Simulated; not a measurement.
# ZrO2: random displacements

Aim: for ZrO2, see what random moves of the atoms cost.

Computed with an electronic-structure code (DFT PBE, scalar-relativistic, plane waves, PAW, unless a step's input says otherwise).

1 further run of the same task is left out (set aside as unsound or not needed).

## (1) The structure to begin with

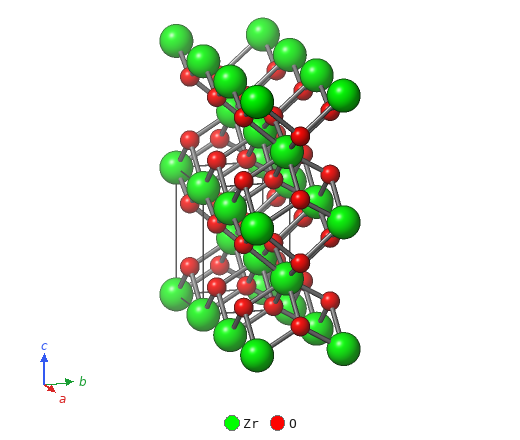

The starting structure, seen slightly off an axis (zirconium green, oxygen red). 3×1×2 cells are drawn. Atoms on the faces are drawn again on the opposite ones.

As a file:

```cif
data_structure
_symmetry_space_group_name_H-M 'P4_2/nmc:1'
_symmetry_Int_Tables_number 137
_cell_length_a 3.5961
_cell_length_b 3.5961
_cell_length_c 5.1770
_cell_angle_alpha 90.000
_cell_angle_beta 90.000
_cell_angle_gamma 90.000
_cell_volume 66.95
loop_
_atom_site_label
_atom_site_type_symbol
_atom_site_symmetry_multiplicity
_atom_site_Wyckoff_symbol
_atom_site_fract_x
_atom_site_fract_y
_atom_site_fract_z
_atom_site_occupancy
Zr1 Zr 2 a 0.00000 0.00000 0.00000 1
O1 O 4 d 0.00000 0.50000 0.20300 1
```

No relaxation comes first: the listed cell is the starting point.

## (2) Zero of energy

The reference gives a free energy of -10647.8040 eV, pressure 5.28 GPa, largest force 0.041 eV/Å and gap on the mesh 4.03 eV. It was computed beforehand with the settings of the runs below.

## (3) The scan: random displacements

All atoms are moved at random with no net shift, in some cells together with a random strain.

## (4) At rms move = 0.311 Å

Input file input.yaml:

```yaml
crystal:
  lattice:
    - [3.6878950728, 0.2679457552, 0.073287043]
    - [0.2679457552, 3.7097837445, -0.3139081434]
    - [0.1055051365, -0.4519069154, 5.6437631989]
  atoms:
    - { symbol: Zr, position: [-0.0395453317, -0.0791290168, -0.0248340043] }
    - { symbol: Zr, position: [0.4982022302, 0.5923812746, 0.5072646604] }
    - { symbol: O, position: [-0.0753021, 0.5247471804, 0.1531507035] }
    - { symbol: O, position: [0.0432328931, 0.5089136179, 0.7496143472] }
    - { symbol: O, position: [0.5475195282, -0.0040292532, 0.3386990891] }
    - { symbol: O, position: [0.5258927802, -0.0428838029, 0.7761052041] }
basis:
  ecutwfc: 420
kpoints:
  mp_grid: { grid: [6, 6, 6] }
hamiltonian:
  xc: pbe
scf:
  occupations: { method: gaussian, width: 0.05 }
output:
  forces: true
  stress: true
  eigenvalues: true
```

The run is started by

```bash
dft run input.yaml --threads 2 --pin off --max-ram 5120MiB --backend cpu --events-out ev --progress --plain --runs-dir out
```

The log of the run (excerpt; [...] marks lines left out):

```text
Warning: RAYON_NUM_THREADS=2 ignored (pool sized by the plan → 2); use --threads N
[...]
Pseudopotentials: kind: paw
Pseudopotential: Zr, paw, valence charge 12, recommended cutoff 420 eV (normal), Zr.paw
Pseudopotential: O, paw, valence charge 6, recommended cutoff 420 eV (normal), O.paw
Functional definition: PBE
[...]
Crystal: 6 atoms, lattice volume = 76.239 Å³
Basis set: ecut = 420 eV, 1497 PW (Γ), exchange–correlation on 50×50×80 points (8 copies of the dense FFT grid, shifted against one another)
Bands: 30, of which v1, the nominal top of the filled ones, is band 24 counted from 1 (23 counted from 0)
Symmetry: 1 space group operations
Space group: P1 (ITA 1), of the structure as read, at distance tolerance 4.2e-5 Å
k-points: 112 of 216 (time reversal used)
[...]
SCF iter   1: F=—  HF=-10643.883962 eV  |F-HF|=—  |Δ(HF+E_count)|=         —  Δρ=5.25e-3  dr2=9.49e-3  ethr=1.77e-3  ⟨swp⟩=4.8  Hψ=13661  notcnv=0
[...]
SCF iter   7: F=-10643.884619 eV  HF=-10643.884619 eV  |F-HF|=6.03e-8  |Δ(HF+E_count)|=   4.94e-7  Δρ=9.03e-6  dr2=5.60e-8  ethr=2.08e-10  ⟨swp⟩=4.1  Hψ=12771  notcnv=0
[...]
SCF converged after 7 iterations
Free energy (F): -10643.884619 eV
[...]
E sigma→0 (E₀):  -10643.884619 eV
Fermi energy:    11.690056 eV
[...]
--- Forces (eV/Å), atoms counted from 1 ---
  atom   1  Zr     0.21380111     4.34373152     4.21659745
  atom   2  Zr     0.96023678    -2.85466696    -2.46908543
  atom   3  O      1.44325612    -3.44629095     2.13206656
  atom   4  O      1.05388502    -3.27441136    -6.49306781
  atom   5  O     -1.77512329     3.20516283    -0.33337794
  atom   6  O     -1.89606885     2.02636742     2.94688407
[...]
--- Stress (GPa, compression-positive) ---
        5.585771     -17.456348      -2.034181
      -17.456345      19.773092      14.356339
       -2.034180      14.356339      13.392006
  P = ⅓ Tr σ = 12.9170 GPa (129.170 kbar)
--- Band table (eV; the first three rows and the last of 112) ---
[...]
```

It took 9.8 s on 2 threads of Intel Xeon Platinum 8259CL at 2.50GHz (Skylake/Cascade Lake), shared host; peak memory 0.52 GiB.

## (5) Point rms move = 0.054 Å

Input file input.yaml:

```yaml
crystal:
  lattice:
    - [3.5141784482, -0.0108187608, -0.0205084344]
    - [-0.0108187608, 3.4848468563, -0.0331235656]
    - [-0.0295242526, -0.0476851865, 4.9771361402]
  atoms:
    - { symbol: Zr, position: [0.0036805073, -0.0128020806, -0.0032121464] }
    - { symbol: Zr, position: [0.5060373014, 0.5178735056, 0.4931218851] }
    - { symbol: O, position: [0.0028233403, 0.4879747249, 0.1982518095] }
    - { symbol: O, position: [-0.0017307434, 0.5038385914, 0.7139566226] }
    - { symbol: O, position: [0.5014576296, 0.0081093346, 0.2986745468] }
    - { symbol: O, position: [0.4877319649, -0.004994076, 0.7992072824] }
basis:
  ecutwfc: 420
kpoints:
  mp_grid: { grid: [6, 6, 6] }
hamiltonian:
  xc: pbe
scf:
  occupations: { method: gaussian, width: 0.05 }
output:
  forces: true
  stress: true
  eigenvalues: true
```

The run is started by

```bash
dft run input.yaml --threads 2 --pin off --max-ram 5120MiB --backend cpu --events-out ev --progress --plain --runs-dir out
```

The log of the run (excerpt; [...] marks lines left out):

```text
[...]
SCF converged after 7 iterations
Free energy (F): -10646.946137 eV
[...]
E sigma→0 (E₀):  -10646.946137 eV
Fermi energy:    15.055454 eV
[...]
--- Forces (eV/Å), atoms counted from 1 ---
  atom   1  Zr    -0.57052555    -0.05096705    -0.15103135
  atom   2  Zr    -0.41079893    -0.33605408     1.24076136
  atom   3  O     -0.15548510     0.98404147     1.49250113
  atom   4  O      0.07256336    -0.43740620    -1.11636795
  atom   5  O      0.05946330    -0.44523713    -0.75516807
  atom   6  O      1.00478949     0.28562162    -0.71070927
[...]
--- Stress (GPa, compression-positive) ---
       28.818996       1.343529       0.324581
        1.343529      39.025825       2.242788
        0.324581       2.242788      36.694886
  P = ⅓ Tr σ = 34.8466 GPa (348.466 kbar)
--- Band table (eV; the first three rows and the last of 112) ---
[...]
```

Wall time 7.6 s (2 threads of Intel Xeon Platinum 8259CL at 2.50GHz (Skylake/Cascade Lake), shared host); peak memory 0.47 GiB.

## (6) Point rms move = 0.040 Å

Input file input.yaml:

```yaml
crystal:
  lattice:
    - [3.5961, 0.0, 0.0]
    - [0.0, 3.5961, 0.0]
    - [0.0, 0.0, 5.177]
  atoms:
    - { symbol: Zr, position: [0.0048507423, -0.0080570139, -0.0085977402] }
    - { symbol: Zr, position: [0.5032915006, 0.4902733499, 0.5048340973] }
    - { symbol: O, position: [-0.0015541881, 0.5010520928, 0.2042953977] }
    - { symbol: O, position: [-0.0107545131, 0.498033457, 0.7020271266] }
    - { symbol: O, position: [0.5041757245, 0.009178772, 0.2993818066] }
    - { symbol: O, position: [0.4999907338, 0.0095193422, 0.798059312] }
basis:
  ecutwfc: 420
kpoints:
  mp_grid: { grid: [6, 6, 6] }
hamiltonian:
  xc: pbe
scf:
  occupations: { method: gaussian, width: 0.05 }
output:
  forces: true
  stress: true
  eigenvalues: true
```

The run is started by

```bash
dft run input.yaml --threads 2 --pin off --max-ram 5120MiB --backend cpu --events-out ev --progress --plain --runs-dir out
```

The log of the run (excerpt; [...] marks lines left out):

```text
[...]
SCF converged after 6 iterations
Free energy (F): -10647.704587 eV
[...]
E sigma→0 (E₀):  -10647.704587 eV
Fermi energy:    13.456793 eV
[...]
--- Forces (eV/Å), atoms counted from 1 ---
  atom   1  Zr    -0.23987728     0.25798759     1.46475173
  atom   2  Zr    -0.42849718     0.42864097    -1.22195257
  atom   3  O      0.09387631     0.00461120    -0.44903586
  atom   4  O      0.81247706     0.24266985     0.33170230
  atom   5  O     -0.14833089    -0.71827884     0.03608638
  atom   6  O     -0.08964221    -0.21562938    -0.16156073
[...]
--- Stress (GPa, compression-positive) ---
        8.741772       0.118897       0.574141
        0.118897       3.225627       0.318144
        0.574141       0.318144       6.638606
  P = ⅓ Tr σ = 6.2020 GPa (62.020 kbar)
--- Band table (eV; the first three rows and the last of 112) ---
[...]
```

It took 8 s on 2 threads of Intel Xeon Platinum 8259CL at 2.50GHz (Skylake/Cascade Lake), shared host; peak memory 0.49 GiB.

## (7) Changing settings: chi_scale 0.0

Changes to input.yaml since step 6:

```diff
@@ -20,5 +20,6 @@
   occupations: { method: gaussian, width: 0.05 }
+  initial_density: { chi_scale: 0.0 }
 output:
   forces: true
+  eigenvalues: true
   stress: true
-  eigenvalues: true
```

The run is started by

```bash
dft run input.yaml --threads 2 --pin off --max-ram 5120MiB --backend cpu --events-out ev --progress --plain --runs-dir out
```

The log of the run (excerpt; [...] marks lines left out):

```text
Warning: RAYON_NUM_THREADS=2 ignored (pool sized by the plan → 2); use --threads N
[...]
Pseudopotentials: kind: paw
Pseudopotential: Zr, paw, valence charge 12, recommended cutoff 420 eV (normal), Zr.paw
Pseudopotential: O, paw, valence charge 6, recommended cutoff 420 eV (normal), O.paw
Functional definition: PBE
[...]
Crystal: 6 atoms, lattice volume = 66.949 Å³
Basis set: ecut = 420 eV, 1297 PW (Γ), exchange–correlation on 50×50×72 points (8 copies of the dense FFT grid, shifted against one another)
Bands: 30, of which v1, the nominal top of the filled ones, is band 24 counted from 1 (23 counted from 0)
Symmetry: 1 space group operations
Space group: P1 (ITA 1), of the structure as read, at distance tolerance 4.1e-5 Å
k-points: 112 of 216 (time reversal used)
[...]
SCF iter   1: F=—  HF=-10655.969184 eV  |F-HF|=—  |Δ(HF+E_count)|=         —  Δρ=2.03e-1  dr2=2.93e1  ethr=3.10e-3  ⟨swp⟩=4.5  Hψ=11808  notcnv=0
[...]
SCF iter  11: F=-10647.704587 eV  HF=-10647.704587 eV  |F-HF|=1.31e-8  |Δ(HF+E_count)|=   4.75e-8  Δρ=6.09e-6  dr2=2.02e-8  ethr=2.08e-10  ⟨swp⟩=4.0  Hψ=10354  notcnv=0
[...]
SCF converged after 11 iterations
Free energy (F): -10647.704587 eV
[...]
E sigma→0 (E₀):  -10647.704587 eV
Fermi energy:    13.456811 eV
[...]
--- Forces (eV/Å), atoms counted from 1 ---
  atom   1  Zr    -0.23986950     0.25800190     1.46469520
  atom   2  Zr    -0.42851463     0.42863462    -1.22189760
  atom   3  O      0.09387841     0.00459829    -0.44906581
  atom   4  O      0.81246435     0.24266274     0.33170396
  atom   5  O     -0.14832742    -0.71825658     0.03611562
  atom   6  O     -0.08963389    -0.21564175    -0.16156515
[...]
--- Stress (GPa, compression-positive) ---
        8.742316       0.118887       0.574162
        0.118887       3.226123       0.318147
        0.574162       0.318147       6.639140
  P = ⅓ Tr σ = 6.2025 GPa (62.025 kbar)
--- Band table (eV; the first three rows and the last of 112) ---
[...]
```

Run time: 12 s. Hardware: 2 threads of Intel Xeon Platinum 8259CL at 2.50GHz (Skylake/Cascade Lake), shared host; peak memory 0.47 GiB.

| run | ending | energy change | pressure (GPa) | gap (eV) | force (eV/Å) | cycles | time |
| --- | --- | --- | --- | --- | --- | --- | --- |
| step 6 | converged | 0 | 6.2 | 3.82 | 1.51 | 6 | 8 s |
| variant | converged | 0.0 meV/atom | 6.2 | 3.82 | 1.51 | 11 | 12 s |

With the changed start the energy agrees within 0.5 meV/atom. Cost: 11 SCF cycles against 6, 12 s against 8 s.

## (8) Point rms move = 0.040 Å

Input file input.yaml:

```yaml
crystal:
  lattice:
    - [3.5961, 0.0, 0.0]
    - [0.0, 3.5961, 0.0]
    - [0.0, 0.0, 5.177]
  atoms:
    - { symbol: Zr, position: [0.0011003422, 0.0038551688, -0.0008156333] }
    - { symbol: Zr, position: [0.507662277, 0.5020617005, 0.4951107771] }
    - { symbol: O, position: [-0.0047606677, 0.4820078073, 0.2021024443] }
    - { symbol: O, position: [-0.0008711319, 0.4986792986, 0.7031898156] }
    - { symbol: O, position: [0.5003849781, 0.0006757753, 0.3031753077] }
    - { symbol: O, position: [0.4964842023, 0.0127202496, 0.7972372887] }
basis:
  ecutwfc: 420
kpoints:
  mp_grid: { grid: [6, 6, 6] }
hamiltonian:
  xc: pbe
scf:
  occupations: { method: gaussian, width: 0.05 }
output:
  forces: true
  stress: true
  eigenvalues: true
```

The run is started by

```bash
dft run input.yaml --threads 2 --pin off --max-ram 5120MiB --backend cpu --events-out ev --progress --plain --runs-dir out
```

The log of the run (excerpt; [...] marks lines left out):

```text
Warning: RAYON_NUM_THREADS=2 ignored (pool sized by the plan → 2); use --threads N
[...]
Pseudopotentials: kind: paw
Pseudopotential: Zr, paw, valence charge 12, recommended cutoff 420 eV (normal), Zr.paw
Pseudopotential: O, paw, valence charge 6, recommended cutoff 420 eV (normal), O.paw
Functional definition: PBE
[...]
Crystal: 6 atoms, lattice volume = 66.949 Å³
Basis set: ecut = 420 eV, 1297 PW (Γ), exchange–correlation on 50×50×72 points (8 copies of the dense FFT grid, shifted against one another)
Bands: 30, of which v1, the nominal top of the filled ones, is band 24 counted from 1 (23 counted from 0)
Symmetry: 1 space group operations
Space group: P1 (ITA 1), of the structure as read, at distance tolerance 4.1e-5 Å
k-points: 112 of 216 (time reversal used)
[...]
SCF iter   1: F=—  HF=-10647.730814 eV  |F-HF|=—  |Δ(HF+E_count)|=         —  Δρ=3.30e-3  dr2=1.71e-3  ethr=1.77e-3  ⟨swp⟩=4.9  Hψ=13860  notcnv=0
[...]
SCF iter   6: F=-10647.730917 eV  HF=-10647.730917 eV  |F-HF|=2.71e-8  |Δ(HF+E_count)|=   4.91e-8  Δρ=1.20e-5  dr2=5.87e-8  ethr=2.08e-10  ⟨swp⟩=4.0  Hψ=10997  notcnv=0
[...]
SCF converged after 6 iterations
Free energy (F): -10647.730917 eV
[...]
E sigma→0 (E₀):  -10647.730917 eV
Fermi energy:    13.369977 eV
[...]
--- Forces (eV/Å), atoms counted from 1 ---
  atom   1  Zr    -0.13346969    -0.54760328    -0.43426704
  atom   2  Zr    -0.20842848    -0.17896172     0.75726202
  atom   3  O      0.07789198     1.20875725     0.08851583
  atom   4  O      0.13034503     0.21485600    -0.19512685
  atom   5  O     -0.08994272    -0.37935245    -0.50844302
  atom   6  O      0.22359956    -0.31769336     0.29198517
[...]
--- Stress (GPa, compression-positive) ---
        4.303555       0.044228       0.129707
        0.044228       7.558143       1.163569
        0.129707       1.163569       7.036537
  P = ⅓ Tr σ = 6.2994 GPa (62.994 kbar)
--- Band table (eV; the first three rows and the last of 112) ---
[...]
```

It took 9 s on 2 threads of Intel Xeon Platinum 8259CL at 2.50GHz (Skylake/Cascade Lake), shared host; peak memory 0.46 GiB.

## (9) Changing settings: basis.precision f64, mp_grid.shift [0.5, 0.5, 0.5], dr2_threshold 1.0e-08, eigensolver.kind davidson

Changes to input.yaml since step 8:

```diff
@@ -14,4 +14,5 @@
   ecutwfc: 420
+  precision: f64
 kpoints:
-  mp_grid: { grid: [6, 6, 6] }
+  mp_grid: { grid: [6, 6, 6], shift: [0.5, 0.5, 0.5] }
 hamiltonian:
@@ -20,5 +21,7 @@
   occupations: { method: gaussian, width: 0.05 }
+  convergence: { dr2_threshold: 1.0e-08 }
+  eigensolver: { kind: davidson }
 output:
   forces: true
+  eigenvalues: true
   stress: true
-  eigenvalues: true
```

The run is started by

```bash
dft run input.yaml --threads 2 --pin off --max-ram 5120MiB --backend cpu --events-out ev --progress --plain --runs-dir out
```

The log of the run (excerpt; [...] marks lines left out):

```text
Warning: output.stress: scf.convergence.dr2_threshold = 1e-8 eV is looser than the 6e-10 eV advised for a printed stress (1e-10 eV for each atom of the cell: 6). What an SCF threshold leaves in a stress goes as its square root, and in the free energy as the threshold itself, and one [...]
Warning: RAYON_NUM_THREADS=2 ignored (pool sized by the plan → 2); use --threads N
[...]
Pseudopotentials: kind: paw
Pseudopotential: Zr, paw, valence charge 12, recommended cutoff 420 eV (normal), Zr.paw
Pseudopotential: O, paw, valence charge 6, recommended cutoff 420 eV (normal), O.paw
Functional definition: PBE
[...]
Crystal: 6 atoms, lattice volume = 66.949 Å³
Basis set: ecut = 420 eV, 1297 PW (Γ), exchange–correlation on 50×50×72 points (8 copies of the dense FFT grid, shifted against one another)
Bands: 30, of which v1, the nominal top of the filled ones, is band 24 counted from 1 (23 counted from 0)
Symmetry: 1 space group operations
Space group: P1 (ITA 1), of the structure as read, at distance tolerance 4.1e-5 Å
k-points: 108 of 216 (time reversal used)
[...]
SCF iter   1: F=—  HF=-10647.729852 eV  |F-HF|=—  |Δ(HF+E_count)|=         —  Δρ=3.32e-3  dr2=1.76e-3  ethr=1.77e-3  ⟨swp⟩=5.6  Hψ=14372  notcnv=0
[...]
SCF iter   7: F=-10647.731167 eV  HF=-10647.731167 eV  |F-HF|=2.60e-9  |Δ(HF+E_count)|=  8.00e-10  Δρ=4.14e-6  dr2=7.66e-9  ethr=8.61e-11  ⟨swp⟩=3.0  Hψ=7272  notcnv=0
[...]
SCF converged after 7 iterations
Free energy (F): -10647.731167 eV
[...]
E sigma→0 (E₀):  -10647.731167 eV
Fermi energy:    13.438029 eV
[...]
--- Forces (eV/Å), atoms counted from 1 ---
  atom   1  Zr    -0.13350870    -0.54763264    -0.43427496
  atom   2  Zr    -0.20849753    -0.17898662     0.75738633
  atom   3  O      0.07793468     1.20881369     0.08830026
  atom   4  O      0.13036968     0.21491165    -0.19533514
  atom   5  O     -0.08992969    -0.37933635    -0.50825006
  atom   6  O      0.22362164    -0.31777939     0.29217510
[...]
--- Stress (GPa, compression-positive) ---
        4.301110       0.044227       0.129709
        0.044227       7.555872       1.163649
        0.129709       1.163649       7.038993
  P = ⅓ Tr σ = 6.2987 GPa (62.987 kbar)
--- Band table (eV; the first three rows and the last of 108) ---
[...]
```

It took 15 s on 2 threads of Intel Xeon Platinum 8259CL at 2.50GHz (Skylake/Cascade Lake), shared host; peak memory 0.41 GiB.

| run | ending | energy change | pressure (GPa) | gap (eV) | force (eV/Å) | cycles | time |
| --- | --- | --- | --- | --- | --- | --- | --- |
| step 8 | converged | 0 | 6.3 | 3.98 | 1.21 | 6 | 9 s |
| variant | converged | 0.0 meV/atom | 6.3 | 4.30 | 1.21 | 7 | 15 s |

Changing the arithmetic precision, k-point mesh, convergence setting and solver moves the energy by 0.0 meV/atom, and the gap on the mesh goes from 3.98 to 4.30 eV. The energy is not variational in the mesh, so the sign tells nothing. A gap read on a mesh depends on which points the mesh holds, and a coarse mesh shifts the density too. Cost: 7 SCF cycles against 6, 15 s against 9 s.

## (10) rms move = 0.149 Å

Input file input.yaml:

```yaml
crystal:
  lattice:
    - [3.5961, 0.0, 0.0]
    - [0.0, 3.5961, 0.0]
    - [0.0, 0.0, 5.177]
  atoms:
    - { symbol: Zr, position: [-0.0240161175, -0.0284741241, 0.0061740384] }
    - { symbol: Zr, position: [0.5080885354, 0.5344286844, 0.5210802164] }
    - { symbol: O, position: [-0.0044215185, 0.5396120301, 0.1918779477] }
    - { symbol: O, position: [-0.0117048088, 0.455536311, 0.7123092425] }
    - { symbol: O, position: [0.5210308021, -0.0204215505, 0.27308068] }
    - { symbol: O, position: [0.5110231072, 0.0193186492, 0.795477875] }
basis:
  ecutwfc: 420
kpoints:
  mp_grid: { grid: [6, 6, 6] }
hamiltonian:
  xc: pbe
scf:
  occupations: { method: gaussian, width: 0.05 }
output:
  forces: true
  stress: true
  eigenvalues: true
```

The run is started by

```bash
dft run input.yaml --threads 2 --pin off --max-ram 5120MiB --backend cpu --events-out ev --progress --plain --runs-dir out
```

The log of the run (excerpt; [...] marks lines left out):

```text
Warning: RAYON_NUM_THREADS=2 ignored (pool sized by the plan → 2); use --threads N
[...]
Pseudopotentials: kind: paw
Pseudopotential: Zr, paw, valence charge 12, recommended cutoff 420 eV (normal), Zr.paw
Pseudopotential: O, paw, valence charge 6, recommended cutoff 420 eV (normal), O.paw
Functional definition: PBE
[...]
Crystal: 6 atoms, lattice volume = 66.949 Å³
Basis set: ecut = 420 eV, 1297 PW (Γ), exchange–correlation on 50×50×72 points (8 copies of the dense FFT grid, shifted against one another)
Bands: 30, of which v1, the nominal top of the filled ones, is band 24 counted from 1 (23 counted from 0)
Symmetry: 1 space group operations
Space group: P1 (ITA 1), of the structure as read, at distance tolerance 4.1e-5 Å
k-points: 112 of 216 (time reversal used)
[...]
SCF iter   1: F=—  HF=-10646.567491 eV  |F-HF|=—  |Δ(HF+E_count)|=         —  Δρ=4.07e-3  dr2=6.02e-3  ethr=1.77e-3  ⟨swp⟩=5.3  Hψ=14054  notcnv=0
[...]
SCF iter   7: F=-10646.567277 eV  HF=-10646.567277 eV  |F-HF|=9.15e-9  |Δ(HF+E_count)|=   1.25e-7  Δρ=4.66e-6  dr2=1.15e-8  ethr=2.08e-10  ⟨swp⟩=5.9  Hψ=11197  notcnv=0
[...]
SCF converged after 7 iterations
Free energy (F): -10646.567277 eV
[...]
E sigma→0 (E₀):  -10646.567277 eV
Fermi energy:    13.510583 eV
[...]
--- Forces (eV/Å), atoms counted from 1 ---
  atom   1  Zr     1.20590959     3.43717482    -0.77137853
  atom   2  Zr    -0.44716106    -0.71297786    -1.36888344
  atom   3  O      0.58073805    -4.93468649     2.59765714
  atom   4  O      1.16507958     1.86491344    -1.03311433
  atom   5  O     -0.88354868     1.92210457     1.88811448
  atom   6  O     -1.62102902    -1.57653925    -1.31239266
[...]
--- Stress (GPa, compression-positive) ---
       14.522118      -1.266996       3.120796
       -1.266996      14.360820     -11.569632
        3.120796     -11.569631      11.498196
  P = ⅓ Tr σ = 13.4604 GPa (134.604 kbar)
--- Band table (eV; the first three rows and the last of 112) ---
[...]
```

Wall time 9.3 s (2 threads of Intel Xeon Platinum 8259CL at 2.50GHz (Skylake/Cascade Lake), shared host); peak memory 0.49 GiB.

[end of part 1 of 2]
